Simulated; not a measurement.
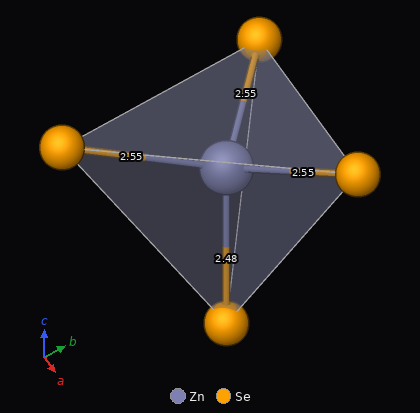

The ZnSe4 unit about Zn in ZnCdSe2. The structure is the input geometry of an electronic-structure calculation and need not be at equilibrium.

ZnCdSe2, space group P3m1 (No. 156), a = 4.225 Å, b = 4.225 Å, c = 6.925 Å, α = 90.00°, β = 90.00°, γ = 120.00°

```csv
site,Wyckoff,x,y,z
Zn,1a,0.0000,0.0000,0.0001
Cd,1c,0.6667,0.3333,0.4971
Se1,1c,0.6667,0.3333,0.1085
Se2,1a,0.0000,0.0000,0.6422
```

Q: Give the distortion indices.

A: It is closest to the tetrahedron.

```json
{"measure": "mean bond length", "value": "2.534 Å"}
{"measure": "bond-length distortion index (Baur)", "value": "0.011"}
{"measure": "effective coordination number (Hoppe)", "value": "3.98"}
{"measure": "shape measure against the tetrahedron", "value": "0.10"}
{"measure": "shape measure against the see-saw", "value": "9.18"}
{"measure": "centre off the ligands' centroid by", "value": "0.06 Å"}
{"measure": "polyhedral volume", "value": "8.32 Å³"}
{"measure": "quadratic elongation", "value": "1.002"}
{"measure": "bond-angle variance", "value": "6.4 deg²"}
{"measure": "τ4", "value": "0.97"}
```

Time and hardware: the LDA single point behind this (4 atoms in its input) needed 37 s (wall time) on one thread (processor not recorded). The program was a development build.
